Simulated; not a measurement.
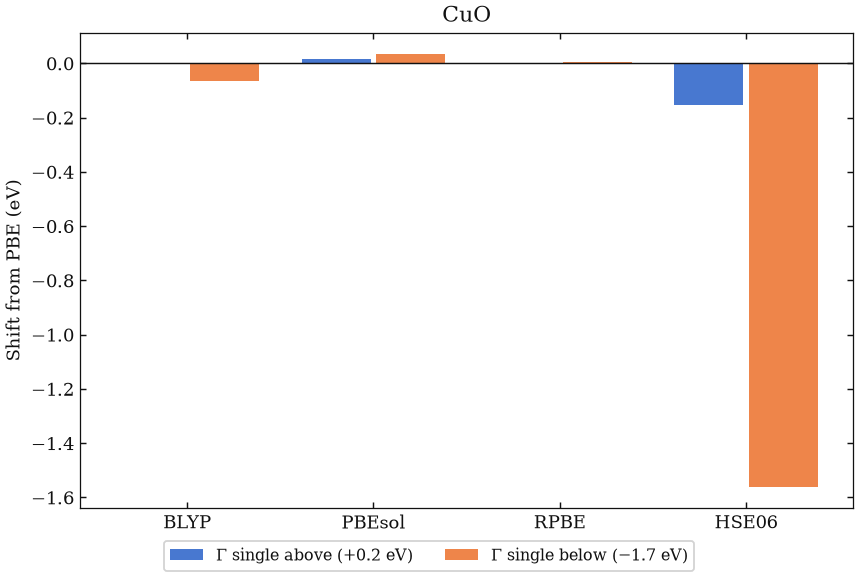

Levels near the Fermi level of CuO, space group C2/c, 4 atoms in the primitive cell (a = 2.90 Å, b = 2.90 Å, c = 5.13 Å, α = 97.69°, β = 97.69°, γ = 72.31°), a metal, by five methods on one cell, as shifts from PBE. Each level is counted from the Fermi level of its run and named by k point, degeneracy (spin aside) and side; the legend gives its PBE energy. The cell is at 6 GPa in PBE.

Q: Which method departs most from PBE, and how?

A: HSE06: it moves Γ single above by −0.15 eV and Γ single below by −1.56 eV. Exact exchange pushes filled levels down from the Fermi level and so widens the occupied bands. At these levels the other methods stay within 0.06 eV of PBE.

| method | Γ single above (eV) | Γ single below (eV) |
| --- | --- | --- |
| BLYP | 0.19 | −1.74 |
| PBE | 0.20 | −1.67 |
| PBEsol | 0.21 | −1.64 |
| RPBE | 0.20 | −1.67 |
| HSE06 | 0.04 | −3.23 |

Settings. BLYP: BLYP with D3(BJ) dispersion, built-in PAW, 10×10×5 k mesh, 420 eV cutoff, Fermi-Dirac smearing of 0.05 eV. PBE: built-in PAW, 13×13×7 k mesh, 420 eV cutoff, Fermi-Dirac smearing of 0.05 eV. PBEsol: built-in PAW, 10×10×5 k mesh, 420 eV cutoff, Fermi-Dirac smearing of 0.05 eV. RPBE: RPBE with D3(BJ) dispersion, built-in PAW, 10×10×5 k mesh, 420 eV cutoff, Fermi-Dirac smearing of 0.05 eV. HSE06: built-in PAW, 6×6×3 k mesh, 420 eV cutoff, Fermi-Dirac smearing of 0.05 eV. No run carries moments or holds spin-orbit coupling.

The run has no spin polarisation, though such a crystal can be magnetic. BLYP, PBE, PBEsol and RPBE: semilocal functionals often make such compounds metallic where correlation or magnetic order opens a gap, which also shifts bond lengths. BLYP, PBEsol, RPBE and HSE06: the PAW data sets were made with another functional. HSE06: the k mesh is coarse, so the values aren't converged, least of all with exact exchange. The meshes or smearings differ, which moves the Fermi levels.

Wall times with 4 atoms in the input: RPBE+D3(BJ) single point, 1.6 s; PBEsol single point, 4.8 s; BLYP+D3(BJ) single point, 5 s; PBE single point, 27 s; HSE06 band structure, 4.5 min. They ran on 2 threads of various AMD EPYC, Arm Neoverse and Intel Xeon processors. Launch command of the longest: `dft run input.yaml --threads 2 --pin off --max-ram 5632MiB --backend cpu --events-out ev --progress --plain --runs-dir out`. Each time covers all that its run computed. The hosts were shared with other jobs. The program was a development build.
